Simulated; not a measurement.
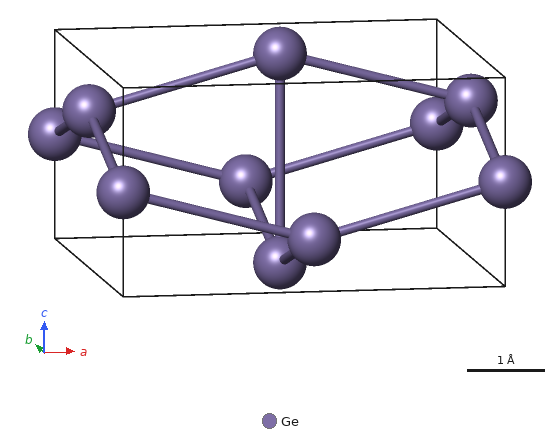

Phonons of solid Ge, space group I4₁/amd (No. 141), at the zone centre. The picture is a ball-and-stick view of the conventional cell (2 times the calculation's cell), seen slightly off an axis. Lengths and directions refer to the drawn axes.

Method: DFT LDA, scalar-relativistic, plane waves, PAW.

Input file:
```yaml
crystal:
  lattice:
    - [-2.5437450514, 2.5437450514, 1.3863343068]
    - [2.5437450514, -2.5437450514, 1.3863343068]
    - [2.5437450514, 2.5437450514, -1.3863343068]
  atoms:
    - { symbol: Ge, position: [0.25, 0.75, 0.5] }
    - { symbol: Ge, position: [0.5, 0.5, 0.0] }
basis:
  ecutwfc: 420
kpoints:
  mp_grid: { grid: [16, 16, 16] }
hamiltonian:
  xc: lda
scf:
  occupations: { method: fermi_dirac, width: 0.15 }
output:
  eigenvalues: true
phonons:
  method: dfpt
  eigenvectors: true
```

Launched with:
```bash
dft run input.yaml --threads 1 --pin off --max-ram 3072MiB --backend cpu --events-out ev --progress --plain --runs-dir out
```

The frequencies depend somewhat on the k-mesh and the smearing.

Question: Which optical modes does it have, at what frequencies, and is it stable there?

Answer: The calculation's cell holds 2 atoms, so there are 3 optical modes, in 2 levels. The optical modes span B₁g + E_g. No level is unstable.

```json
{"level": "1", "symmetry": "B₁g", "frequency (cm⁻¹)": "73", "activity": "Raman-active"}
{"level": "2", "symmetry": "E_g", "frequency (cm⁻¹)": "176", "activity": "Raman-active"}
```

The displacement patterns (one member of each degenerate set):

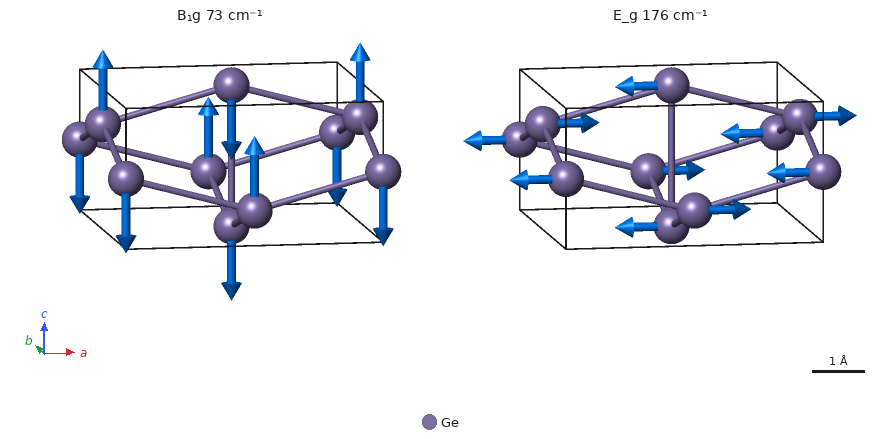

Run time: the LDA phonon run behind this took 87 s (wall time) on one thread of Intel Xeon Platinum 8488C (Sapphire Rapids), with a peak memory of 1.5 GiB. The host was shared, and the program was a development build.
